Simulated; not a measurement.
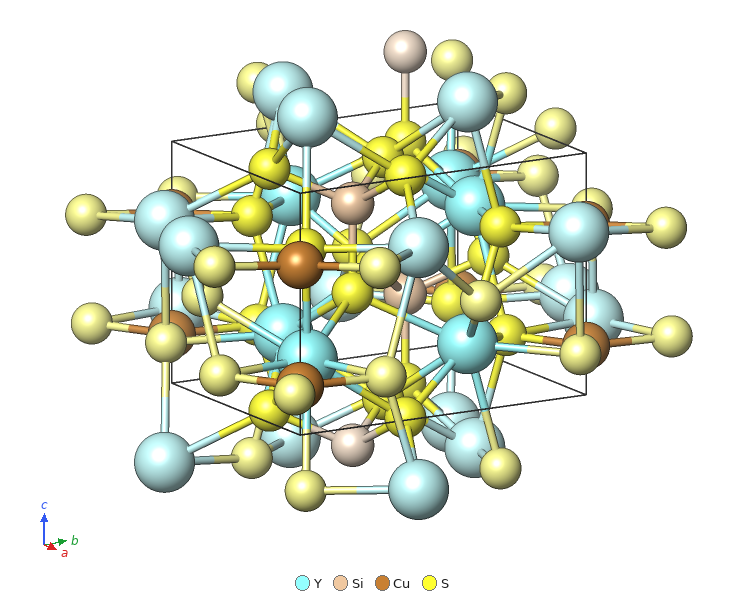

The crystal in a ball-and-stick representation, seen slightly off an axis. The parallelepiped is the conventional unit cell. Outside the box, the atoms bonded to those within are drawn, in fainter colours.

The composition is Y3CuSiS7.

**How is Cu coordinated?**

Each Cu has three S in a trigonal planar arrangement. Some metal-metal contacts may not be counted.

**To which atoms is each Si bonded?**

Four S in a distorted tetrahedral arrangement.

**What extended units do the bonds make?**

The bonds build a three-dimensional framework.

Its origin is a structure listed in the Materials Project. Earlier steps of the study may have refined or changed the cell and positions. The program was used for an electronic-structure calculation on it.

The run behind this (24 atoms in its input) took 60 s of wall time on one thread (processor not recorded). The program was a development build.
